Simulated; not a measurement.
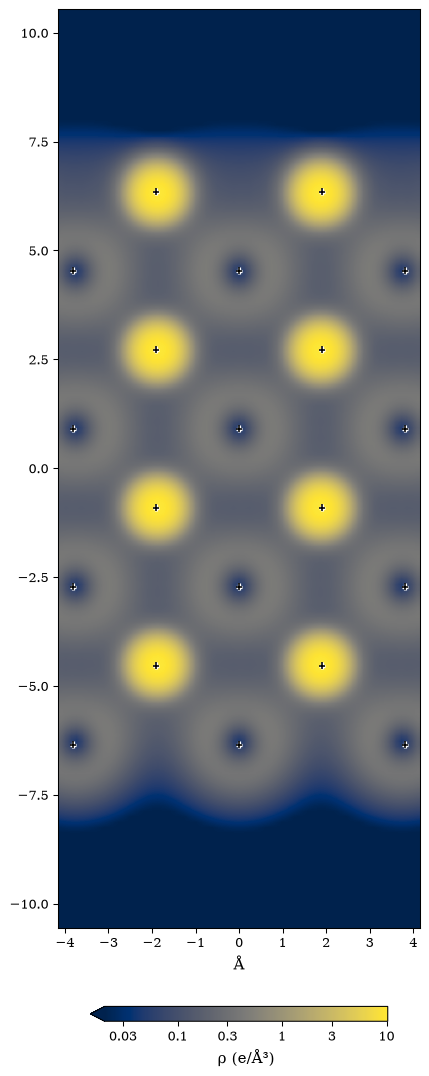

The valence electron density on a plane through atoms (crosses mark nuclei in the plane).

Computed with an electronic-structure code, DFT PBE, scalar-relativistic, plane waves, PAW.

Candidates:
A. SiC, a = 4.38 Å, b = 4.38 Å, c = 4.38 Å, α = 90.00°, β = 90.00°, γ = 90.00°. Space group F-43m; a cell that goes back to a database of computed crystals (as listed there, or changed since), not necessarily the ambient phase.
B. TiSi (slab), a = 4.22 Å, b = 7.63 Å, c = 27.70 Å, α = 90.00°, β = 90.00°, γ = 90.00°. Not relaxed (largest force 0.6 eV/Å); computed without spin polarisation.

Which candidate gave the map?

Candidate B: TiSi on the (100) plane of the calculation cell, a cut from vacuum to vacuum, which holds Si and Ti. Ti–Si (2.63 Å): ρ is about 0.29 e/Å³ halfway.

Wall times: PBE cell relaxation (2 atoms), 3.3 s on 4 threads of Arm Neoverse V1; PBE single point (32 atoms), 30 s on 4 threads of AMD EPYC 9R45 (Zen 5). Each time covers all that its run computed. The hosts were shared, and the program was a development build.
